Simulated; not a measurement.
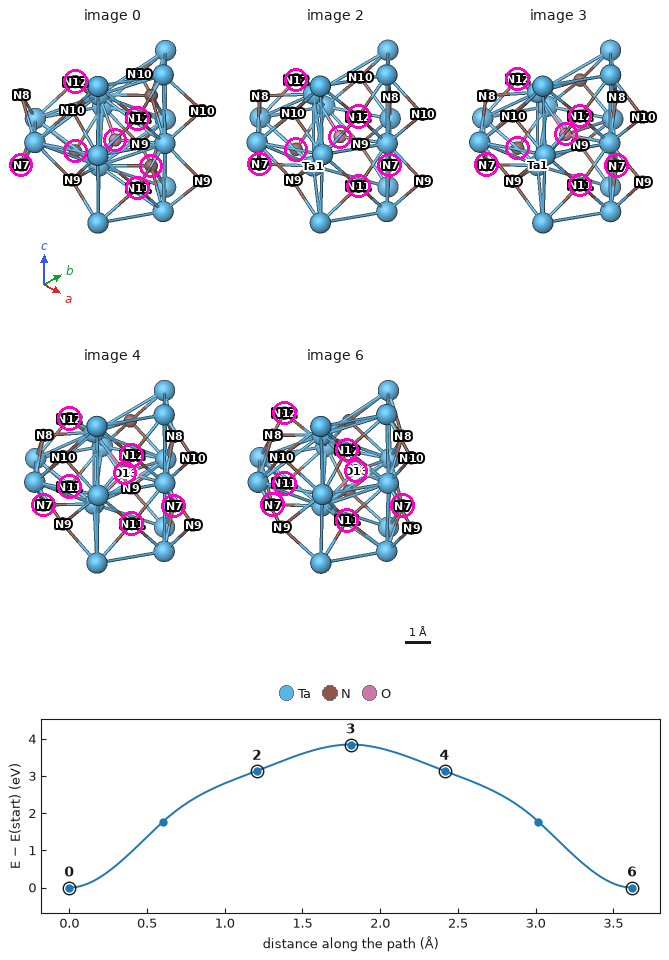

A nudged-elastic-band calculation for a defect cell of composition Ta₆N₆O (13 atoms in the cell). Images are numbered from 0 (start) to 6 (end). The picture is a ball-and-stick view of the atoms within 4.3 Å of the middle of the path, seen from a free direction. The atoms that move most are ringed. Bonds to atoms that aren't drawn are left out.

The calculation used DFT PBE, scalar-relativistic, plane waves, PAW. Settings: plane-wave cutoff 420 eV; k-point mesh 5 × 5 × 4; Gaussian smearing 0.1 eV; 5 movable images; climbing image.

**What happens along the path, and what is the barrier?**

The barrier is about 3.85 eV in both directions, with image 3 at the top; the ends have the same energy. The O atom travels furthest, 1.36 Å from end to end, along +b, on a path that bends up to 0.21 Å away from the straight line. It doesn't move alone: N (1.14 Å), N (1.14 Å), N (1.05 Å), N (1.05 Å) move with it. The band is converged.

Limits of the set-up: the periodic images lie only 5.3 Å apart, so the values are limited by the cell's size.

The run took 9 min on 4 threads of Intel(R) Xeon(R) Platinum 8375C CPU @ 2.90GHz (Ice Lake) (shared host), peak memory 1.9 GiB.
